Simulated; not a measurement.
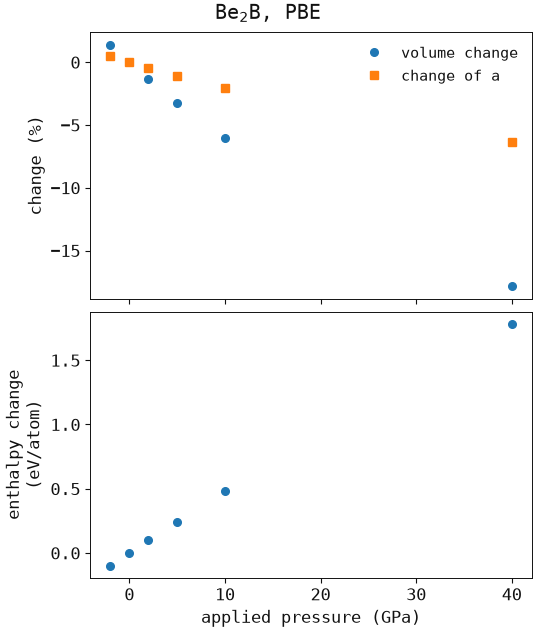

Plotted: volume change, change of a and enthalpy change against applied pressure for Be₂B, space group Fm-3m (No. 225).

Structure:
```cif
data_structure
_symmetry_space_group_name_H-M 'P 1'
_symmetry_Int_Tables_number 1
_cell_length_a 3.2308
_cell_length_b 3.2308
_cell_length_c 3.2308
_cell_angle_alpha 60.000
_cell_angle_beta 60.000
_cell_angle_gamma 60.000
_cell_volume 23.85
loop_
_atom_site_label
_atom_site_type_symbol
_atom_site_fract_x
_atom_site_fract_y
_atom_site_fract_z
_atom_site_occupancy
Be1 Be 0.25000 0.25000 0.25000 1
Be2 Be 0.75000 0.75000 0.75000 1
B1 B 0.00000 0.00000 0.00000 1
```

How it was computed, with an electronic-structure code: volume, enthalpy and cell of a crystal along a series of hydrostatic pressures at zero temperature, keeping its symmetry; changes are against the given cell; the k mesh follows the cell and the gap; plane waves with PAW datasets, Γ-centred k mesh; energies extrapolated to zero smearing. Level: PBE, no spin polarisation.

```
                        setting     value
                    wave cutoff    420 eV
                    occupations  Gaussian
        k mesh at zero pressure  16×16×16
smearing width at zero pressure    0.1 eV
```

The change of b equals the change of a; the change of c equals the change of a.

The point at applied pressure 20 GPa is left out of the plot. What does the calculation give there?

```
applied pressure (GPa)  volume change (%)  change of a (%)  enthalpy change (eV/atom)
                    20             -10.70            -3.70                       0.93
```

Cost: 7 timed runs behind this (inputs of 3 atoms) took 2 to 12 s of wall time each (median 3.4 s), on 1 to 2 threads of Intel Xeon at 2.5 GHz (Skylake/Cascade Lake), where recorded. Of these: PBE cell relaxation, 12 s on 2 threads. Launch command of the longest: `dft run input.yaml --threads 2 --pin off --max-ram 4096MiB --backend cpu --events-out ev --progress --plain --runs-dir out`. Some hosts were shared, so the times are rough. The program was a development build.
